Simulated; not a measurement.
## Energy of Si along a shift of atoms along one path

System: Si (Cmme, 8 atoms in the cell).
Method: DFT LDA, scalar-relativistic, plane waves, PAW, no spin polarisation.

The 8 runs differ only in the geometry, by a shift of atoms along one path in a fixed cell. The shift s is measured from run 5: Si5 moves along the Cartesian direction (0.00, 0.00, 1.00), and Si1, Si2, Si3, Si4, Si6, Si7 and Si8 with it in fixed proportion. The structure derives from a Materials Project entry.

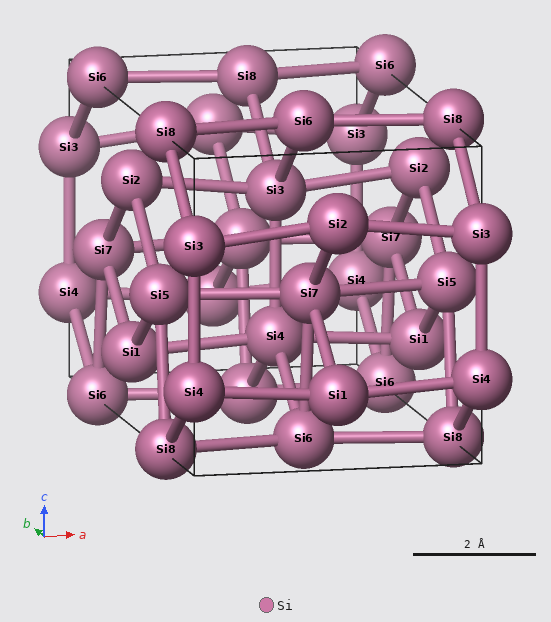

Figure 1. The structure of run 5 (ball-and-stick view of the cell 2 times as large as that of the calculation, set on its symmetry axes, seen slightly off an axis; atoms are numbered from 1 in the order of the input). An atom can appear more than once, as a periodic image.

## Input of run 5
```yaml
crystal:
  lattice:
    - [4.5521371177, -2.4347064048, 0.0]
    - [4.5521371177, 2.4347064048, 0.0]
    - [0.0, 0.0, 5.3276483681]
  atoms:
    - { symbol: Si, position: [0.5, 0.5, 0.7652995482] }
    - { symbol: Si, position: [0.5, 0.5, 0.2242869282] }
    - { symbol: Si, position: [1.0, 0.0, 0.2757130718] }
    - { symbol: Si, position: [0.0, 1.0, 0.7347004518] }
    - { symbol: Si, position: [0.7262158274, 0.7262158274, 0.5140775056] }
    - { symbol: Si, position: [0.2262158274, 0.2262158274, -0.0140775056] }
    - { symbol: Si, position: [0.2737841726, 0.2737841726, 0.5140775056] }
    - { symbol: Si, position: [0.7737841726, 0.7737841726, -0.0140775056] }
basis:
  ecutwfc: 420
kpoints:
  mp_grid: { grid: [10, 10, 8] }
hamiltonian:
  xc: lda
scf:
  occupations: { method: gaussian, width: 0.15 }
output:
  forces: true
  stress: true
  eigenvalues: true
```

Command:
```bash
dft run input.yaml --threads 2 --pin off --max-ram 5120MiB --backend cpu --events-out ev --progress --plain --runs-dir out
```

Lattice vectors (Å) and fractional positions of run 5:
```
   4.552137   -2.434706    0.000000
   4.552137    2.434706    0.000000
   0.000000    0.000000    5.327648
Si  0.500000  0.500000  0.765300
Si  0.500000  0.500000  0.224287
Si  1.000000 -0.000000  0.275713
Si -0.000000  1.000000  0.734700
Si  0.726216  0.726216  0.514078
Si  0.226216  0.226216 -0.014078
Si  0.273784  0.273784  0.514078
Si  0.773784  0.773784 -0.014078
```

Run 2 differs from it as follows:
```diff
-    - { symbol: Si, position: [0.5, 0.5, 0.7652995482] }
-    - { symbol: Si, position: [0.5, 0.5, 0.2242869282] }
-    - { symbol: Si, position: [1.0, 0.0, 0.2757130718] }
-    - { symbol: Si, position: [0.0, 1.0, 0.7347004518] }
-    - { symbol: Si, position: [0.7262158274, 0.7262158274, 0.5140775056] }
-    - { symbol: Si, position: [0.2262158274, 0.2262158274, -0.0140775056] }
-    - { symbol: Si, position: [0.2737841726, 0.2737841726, 0.5140775056] }
-    - { symbol: Si, position: [0.7737841726, 0.7737841726, -0.0140775056] }
+    - { symbol: Si, position: [0.5, 0.5, 0.7774486591] }
+    - { symbol: Si, position: [0.5, 0.5, 0.2364360391] }
+    - { symbol: Si, position: [1.0, 0.0, 0.2635639609] }
+    - { symbol: Si, position: [0.0, 1.0, 0.7225513409] }
+    - { symbol: Si, position: [0.7262158274, 0.7262158274, 0.4812299925] }
+    - { symbol: Si, position: [0.2262158274, 0.2262158274, 0.0187700075] }
+    - { symbol: Si, position: [0.2737841726, 0.2737841726, 0.4812299925] }
+    - { symbol: Si, position: [0.7737841726, 0.7737841726, 0.0187700075] }
```

## Results, with one run withheld

| run | shift s of Si5 (Å) | free energy per atom, from the lowest run given (meV) | pressure (GPa) | force along the path (eV/Å) |
| --- | --- | --- | --- | --- |
| 1 | −0.2750 | 81.16 | 3.98 | 8.191 |
| 2 | −0.1750 | ? | ? | ? |
| 3 | −0.0500 | 0.00 | −0.02 | −0.634 |
| 4 | −0.0250 | 3.02 | 0.15 | −1.305 |
| 5 | 0.0000 | 8.22 | 0.44 | −2.043 |
| 6 | 0.0500 | 26.42 | 1.41 | −3.878 |
| 7 | 0.0750 | 40.33 | 2.11 | −5.061 |
| 8 | 0.1000 | 58.30 | 2.96 | −6.484 |

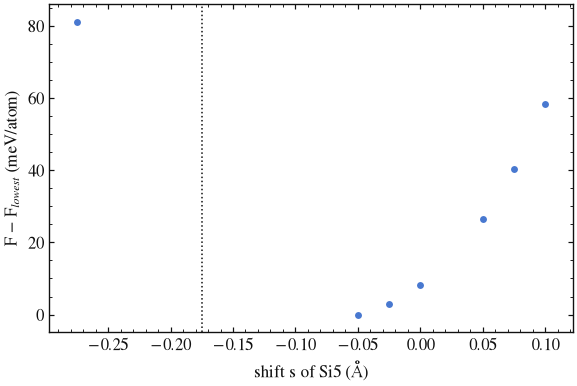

Figure 2. Free energy per atom of the runs given; the dotted line marks run 2.

Fit the runs given and predict run 2.

A cubic polynomial in the coordinate, fitted to the 7 runs given, misses them by at most 0.42 meV per atom. With x = s + 0.0179, it reads F = 3.8874 + 178.52 x + 2216.8 x² + 1375 x³ (meV per atom). At run 2 it gives 25.22 meV per atom, and the run itself gives 15.89. The slope of the fit gives a force −dF/ds of 3.330 eV/Å along the path (summed over the atoms that move), and the printed forces give 2.887 eV/Å. The fit has its minimum at s = −0.0598 Å.

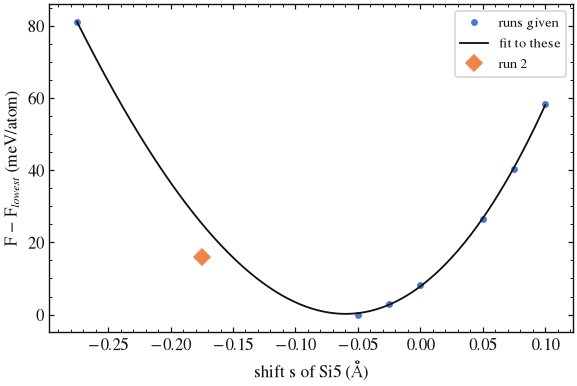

Figure 3. The fit and the withheld run.

## Output, shortened to warnings, some set-up lines, iterations and results (run 2)
```
Basis set: ecut = 420 eV, 2323 PW (Γ)
Symmetry: 8 space group operations
k-points: 155 of 800
Initial density: superposition of atomic densities (neutral atoms: chi_scale 0, normalization atom), corrected by the library's trained network
[...]
SCF iter   1: F=—  HF=-4867.354797 eV  |F-HF|=—  |Δ(HF+E_count)|=         —  Δρ=5.02e-3  dr2=2.74e-2  ethr=1.77e-3  ⟨swp⟩=8.1  Hψ=22654  notcnv=0
SCF iter   2: F=—  HF=-4867.347998 eV  |F-HF|=—  |Δ(HF+E_count)|=   6.80e-3  Δρ=2.90e-3  dr2=9.22e-3  ethr=8.56e-5  ⟨swp⟩=1.1  Hψ=5011  notcnv=0
SCF iter   3: F=—  HF=-4867.343893 eV  |F-HF|=—  |Δ(HF+E_count)|=   4.10e-3  Δρ=3.25e-4  dr2=1.50e-4  ethr=2.88e-5  ⟨swp⟩=2.1  Hψ=5930  notcnv=0
SCF iter   4: F=—  HF=-4867.343822 eV  |F-HF|=—  |Δ(HF+E_count)|=   7.11e-5  Δρ=6.85e-5  dr2=3.74e-6  ethr=4.67e-7  ⟨swp⟩=2.1  Hψ=5928  notcnv=0
SCF iter   5: F=—  HF=-4867.343825 eV  |F-HF|=—  |Δ(HF+E_count)|=   2.93e-6  Δρ=9.07e-6  dr2=8.98e-8  ethr=1.17e-8  ⟨swp⟩=2.0  Hψ=5924  notcnv=0
SCF iter   6: F=-4867.343825 eV  HF=-4867.343825 eV  |F-HF|=1.76e-10  |Δ(HF+E_count)|=   7.07e-9  Δρ=7.90e-7  dr2=6.61e-10  ethr=2.81e-10  ⟨swp⟩=6.9  Hψ=17745  notcnv=0
SCF 1 converged in 6 iterations: F = -4867.343825 eV  dr2 = 6.61e-10
SCF converged after 6 iterations
Free energy (F): -4867.343825 eV
Harris-Foulkes:  -4867.343825 eV  (|F-HF|=1.76e-10)
Internal energy: -4867.316156 eV  (E = F + TS)
E sigma→0 (E₀):  -4867.329991 eV
Entropy (-TS):   -0.027669 eV (-3.459 meV/atom)
Fermi energy:    9.903833 eV
--- Per-component energies (eV) ---
  E_band       = 139.415832
  E_kinetic    = 334.972829
  E_local      = -24.599710  (includes V_loc(G=0)·N_el)
  E_nonlocal   = 213.867784
  E_hartree    = 11.744703
  E_xc         = -446.660999
  E_vxc        = -387.559775  (∫ρ·V_xc dr)
  E_paw        = -3886.659347  (= ΣΔE_a)
  E_vpaw       = -20.754686  (= ΣTr[D̂ρ^β])
  E_aug_tail   = 0.000049  (compensation charges beyond the density's cutoff)
  E_ewald      = -1070.656110
  E_core_change = 0.674646  (= ΣΔE_core)
  E_smearing   = -0.027669  (= −TS)
  E_closure    = -0.000000  (closes the sum)
  Σ components = -4867.343825   (vs F -4867.343825, Δ=0.00e0)
--- Forces (eV/Å), atoms counted from 1 ---
  atom   1  Si     0.00000000    -0.00000000    -0.14881163
  atom   2  Si     0.00000000    -0.00000000    -0.25163994
  atom   3  Si     0.00000000     0.00000000     0.25163994
  atom   4  Si     0.00000000     0.00000000     0.14881163
  atom   5  Si     0.05080510    -0.00000000     0.64762473
  atom   6  Si     0.05080510    -0.00000000    -0.64762473
  atom   7  Si    -0.05080510     0.00000000     0.64762473
  atom   8  Si    -0.05080510     0.00000000    -0.64762473
  max |Σ_I F_I| component: 2.22e-16 eV/Å
--- Stress (GPa, compression-positive) ---
        1.131537       0.000000       0.000000
        0.000000       0.297384       0.000000
        0.000000       0.000000       1.133931
  P = ⅓ Tr σ = 0.8543 GPa (8.543 kbar)
```

Timing: 8 timed runs behind this (LDA single point; inputs of 8 atoms) took 9.8 to 11 s of wall time each (median 11 s), on 2 threads of virtual AMD Turin (Zen 5). The hosts were shared with other jobs. The program was a development build.
